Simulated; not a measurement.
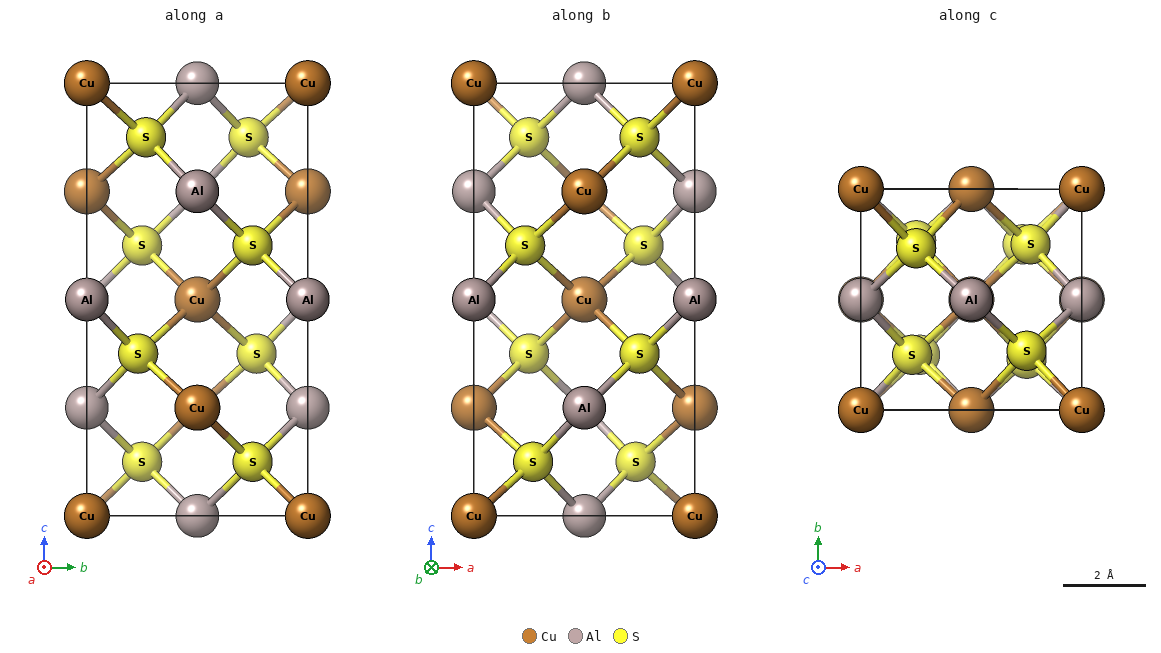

The crystal in a ball-and-stick representation, seen along the a axis, along the b axis and along the c axis. The wireframe shows the conventional unit cell.

Edges and angles: a = 5.411 Å, b = 5.411 Å, c = 10.596 Å, α = 90.00°, β = 90.00°, γ = 90.00°.

The composition is AlCuS$_{2}$.

**Give the crystal system and centring.**

Body-centred tetragonal.

**Space group?**

I-42d (No. 122), with Cu on 4a, Al on 4b and S on 8d.

**Which known structure type is this?**

Chalcopyrite.

**What lies around S?**

Each S has two Cu and two Al in a tetrahedral arrangement (about 2.4 Å to Cu, 2.3 Å to Al).

**Describe the connectivity.**

The bonds build a three-dimensional framework.

Where the cell comes from: a structure as deposited in the Crystallography Open Database, scaled to 104.4 % of the listed volume. No relaxation was applied. The program was used for an electronic-structure calculation on it.

Time and hardware: the run behind this (8 atoms in its input) took 3.3 min on one thread (processor not recorded). The program was a development build.
